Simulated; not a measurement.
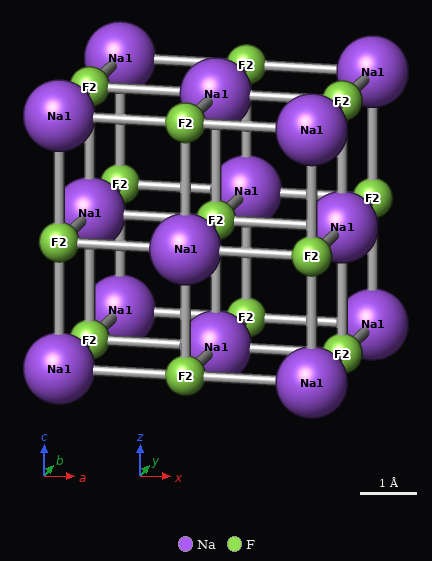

Energy scan for solid NaF (Fm-3m), in which the cell is strained equally along x and y and separately along z, with the atoms kept at their fractional coordinates. x, y and z are the Cartesian axes of the input. The picture shows the reference cell. Style: ball-and-stick. Shown: the conventional cell (4 times the calculation's cell), slightly off an axis. Lengths and directions refer to the drawn axes.

These are results of DFT r2SCAN, scalar-relativistic, plane waves, PAW, not measurements. (plane-wave cutoff 500 eV; k-point mesh 8 × 8 × 8; occupations gaussian; smearing width 0.05 eV; no spin polarisation). Energies (free energies at the smearing named) are counted from the cell as listed in its source, which wasn't relaxed.

Input
```yaml
crystal:
  lattice:
    - [0.0, 2.3233, 2.3233]
    - [2.3233, 0.0, 2.3233]
    - [2.3233, 2.3233, 0.0]
  atoms:
    - { symbol: Na, position: [0.0, 0.0, 0.0] }
    - { symbol: F, position: [0.5, 0.5, 0.5] }
basis:
  ecutwfc: 500
kpoints:
  mp_grid: { grid: [8, 8, 8] }
hamiltonian:
  xc: r2scan
scf:
  occupations: { method: gaussian, width: 0.05 }
output:
  forces: true
  stress: true
  eigenvalues: true
```

Q: Predict the energy profile on a grid with rows −0.030, −0.015, 0.000, 0.015, 0.030 and columns −0.030, −0.015, 0.000, 0.015, 0.030 (strain along x and y; strain along z).

A: Rows: strain along x and y; columns: strain along z; values in meV/atom.

```
        −0.030  −0.015  0.000  0.015  0.030
−0.030     4.9     2.2    1.7    3.0    5.8
−0.015    −0.1    −2.0   −1.7    0.3    3.8
 0.000     0.0    −1.1    0.0    2.8    7.0
 0.015     4.5     4.2    6.0    9.5   14.5
 0.030    12.4    12.9   15.5   19.8   25.4
```

In pairs of (strain along x and y; strain along z): the lowest computed point lies at (−0.015, −0.015) (−2.0 meV/atom), the highest at (0.030, 0.030) (25.4 meV/atom). The valley is tilted: raising the in-plane strain is made harder by raising the strain along z. Over the ranges scanned the energy rises more along the first axis, the in-plane strain. The pressure runs from −5.0 GPa at (0.030, 0.030) to 3.6 GPa at (−0.030, −0.030).

As a map, interpolated between the computed points (dots):

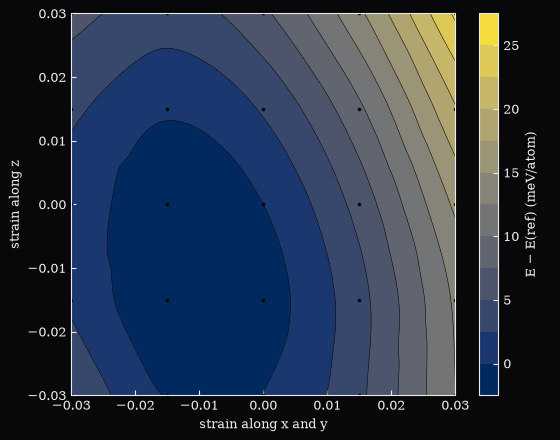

Cost: 25 of the runs behind this (r2SCAN single point; inputs of 2 atoms) took 0.96 to 1.7 s of wall time each (median 1.4 s), on one thread (processor not recorded). The program was a development build.
